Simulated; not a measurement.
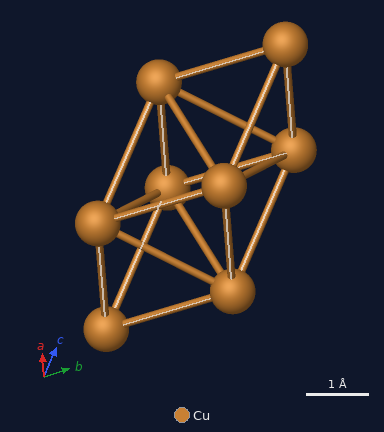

The figure gives a ball-and-stick picture of the atoms, viewed from a general direction. The lines enclose the simulation cell; boundary atoms appear with their images.

The program read this input:
```yaml
crystal:
  lattice:
    - [0.0, 1.8075, 1.8075]
    - [1.753275, 0.0, 1.8075]
    - [1.753275, 1.8075, 0.0]
  atoms:
    - { symbol: Cu, position: [0.0, 0.0, 0.0] }
basis:
  ecutwfc: 420
kpoints:
  mp_grid: { grid: [22, 22, 22] }
hamiltonian:
  xc: pbesol
scf:
  occupations: { method: gaussian, width: 0.15 }
output:
  forces: true
  stress: true
  eigenvalues: true
```
Run as:
```sh
dft run input.yaml --threads 1 --pin off --max-ram 2560MiB --backend cpu --events-out ev --progress --plain --runs-dir out
```

Computational set-up: DFT PBEsol, scalar-relativistic, plane waves, PAW, cutoff 420 eV, a 22×22×22 sampling of the Brillouin zone, Gaussian smearing of 0.15 eV, no spin polarisation.

Predict the gap.

A metal: bands cross the Fermi level.

Under what pressure is the structure?

The computed pressure is -2.0 GPa (stretched: it would shrink). The stress isn't hydrostatic: its largest component is 2.6 GPa in size.

The structure was taken from a structure as deposited in the Crystallography Open Database. The cell was then strained or its atoms displaced on purpose. It was run through an electronic-structure code as a DFT input.

Timing: the PBEsol single point behind this took 8.2 s of wall time on one thread of Arm Neoverse V1, with a peak memory of 0.4 GiB. The host was shared, and the program was a development build.
